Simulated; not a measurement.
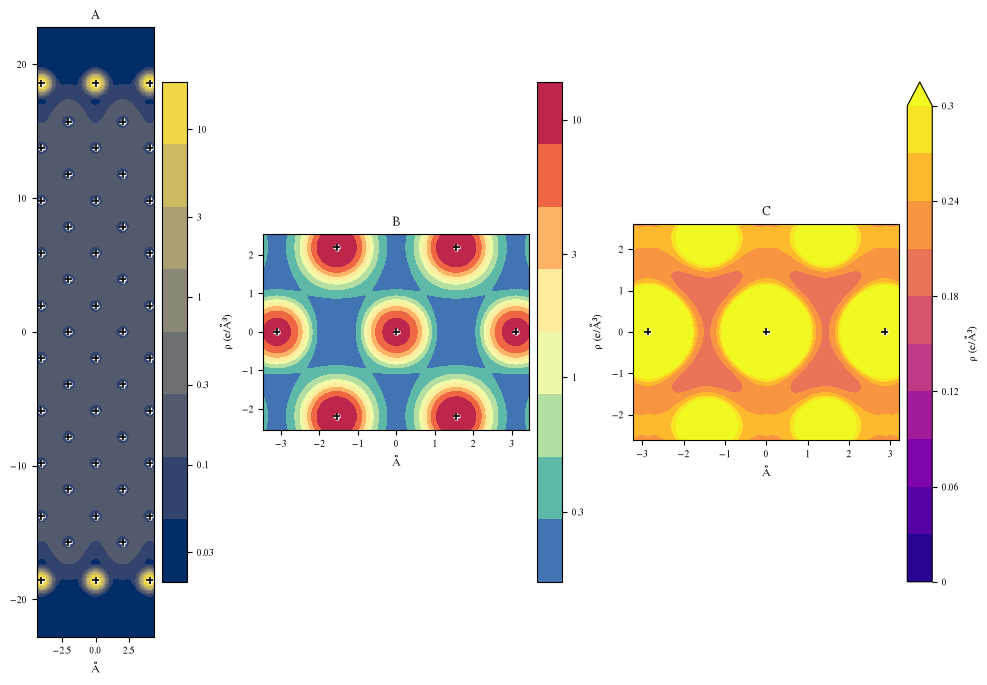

The valence charge density (pseudo) of 3 systems, each on a plane through atoms (crosses mark nuclei in the plane).

Method: DFT LDA, scalar-relativistic, plane waves, PAW.

System 1: Ti, the (010) plane of the conventional cell. Space group P6₃/mmc; computed without spin polarisation.

```
CELL_PARAMETERS angstrom
2.86376 0.00000 0.00000
-1.43188 2.48009 0.00000
0.00000 0.00000 4.53548
ATOMIC_POSITIONS crystal
Ti 0.33333 0.66667 0.25000
Ti 0.66667 0.33333 0.75000
```

System 2: TiPd, the (101) plane of the conventional cell. Space group Pm-3m; computed without spin polarisation.

```cif
data_structure
_symmetry_space_group_name_H-M 'P 1'
_symmetry_Int_Tables_number 1
_cell_length_a 3.1020
_cell_length_b 3.1020
_cell_length_c 3.1020
_cell_angle_alpha 90.000
_cell_angle_beta 90.000
_cell_angle_gamma 90.000
_cell_volume 29.85
loop_
_atom_site_label
_atom_site_type_symbol
_atom_site_fract_x
_atom_site_fract_y
_atom_site_fract_z
_atom_site_occupancy
Ti1 Ti 0.50000 0.50000 0.50000 1
Pd1 Pd 0.00000 0.00000 0.00000 1
```

System 3: NaAl18 (slab), the (100) plane of the calculation cell, a cut from vacuum to vacuum. 

```yaml
crystal:
  lattice:
    - [2.86378, 2.86378, 0.00000]
    - [-2.86378, 2.86378, 0.00000]
    - [0.00000, 0.00000, 56.45000]
  atoms:
    - { symbol: Na, position: [0.00000, 0.00000, 0.17092] }
    - { symbol: Al, position: [0.50000, 0.50000, 0.18986] }
    - { symbol: Al, position: [0.50000, 0.00000, 0.22149] }
    - { symbol: Al, position: [0.00000, 0.50000, 0.22149] }
    - { symbol: Al, position: [0.50000, 0.50000, 0.25705] }
    - { symbol: Al, position: [0.00000, 0.00000, 0.25615] }
    - { symbol: Al, position: [0.50000, 0.00000, 0.29147] }
    - { symbol: Al, position: [0.00000, 0.50000, 0.29147] }
    - { symbol: Al, position: [0.50000, 0.50000, 0.32637] }
    - { symbol: Al, position: [0.00000, 0.00000, 0.32621] }
    - { symbol: Al, position: [0.50000, 0.00000, 0.36087] }
    - { symbol: Al, position: [0.00000, 0.50000, 0.36087] }
    - { symbol: Al, position: [0.00000, 0.00000, 0.39570] }
    - { symbol: Al, position: [0.50000, 0.50000, 0.39572] }
    - { symbol: Al, position: [0.50000, 0.00000, 0.43045] }
    - { symbol: Al, position: [0.00000, 0.50000, 0.43045] }
    - { symbol: Al, position: [0.50000, 0.50000, 0.46519] }
    - { symbol: Al, position: [0.00000, 0.00000, 0.46522] }
    - { symbol: Al, position: [0.50000, 0.00000, 0.50000] }
    - { symbol: Al, position: [0.00000, 0.50000, 0.50000] }
    - { symbol: Al, position: [0.00000, 0.00000, 0.53478] }
    - { symbol: Al, position: [0.50000, 0.50000, 0.53481] }
    - { symbol: Al, position: [0.50000, 0.00000, 0.56955] }
    - { symbol: Al, position: [0.00000, 0.50000, 0.56955] }
    - { symbol: Al, position: [0.00000, 0.00000, 0.60430] }
    - { symbol: Al, position: [0.50000, 0.50000, 0.60428] }
    - { symbol: Al, position: [0.50000, 0.00000, 0.63913] }
    - { symbol: Al, position: [0.00000, 0.50000, 0.63913] }
    - { symbol: Al, position: [0.50000, 0.50000, 0.67363] }
    - { symbol: Al, position: [0.00000, 0.00000, 0.67379] }
    - { symbol: Al, position: [0.50000, 0.00000, 0.70853] }
    - { symbol: Al, position: [0.00000, 0.50000, 0.70853] }
    - { symbol: Al, position: [0.50000, 0.50000, 0.74295] }
    - { symbol: Al, position: [0.00000, 0.00000, 0.74385] }
    - { symbol: Al, position: [0.50000, 0.00000, 0.77851] }
    - { symbol: Al, position: [0.00000, 0.50000, 0.77851] }
    - { symbol: Na, position: [0.00000, 0.00000, 0.82908] }
    - { symbol: Al, position: [0.50000, 0.50000, 0.81014] }
```

Match each panel to its system.

Answer. Panel A is system 3, NaAl18: the plane holds Na and Al. Al–Al (2.82 Å): the density is about 0.21 e/Å³ at the midpoint. Panel B is system 2, TiPd: the plane holds Ti and Pd. Ti–Pd (2.69 Å): ρ at the midpoint is about 0.3 e/Å³. Panel C is system 1, Ti: the plane holds Ti. Ti–Ti (2.86 Å): ρ is about 0.2 e/Å³ halfway.

Wall-clock times: LDA cell relaxation (2 runs, 2 atoms), 34 to 52 s each on one thread; LDA relaxation (38 atoms), 6.3 min on 8 threads. They ran on Arm Neoverse V1. Launch command of the longest: `dft run input.yaml --threads 8 --pin off --max-ram 20480MiB --backend cpu --events-out ev --progress --plain --runs-dir out`. This isn't a like-for-like benchmark. The hosts were shared, and the program was a development build.
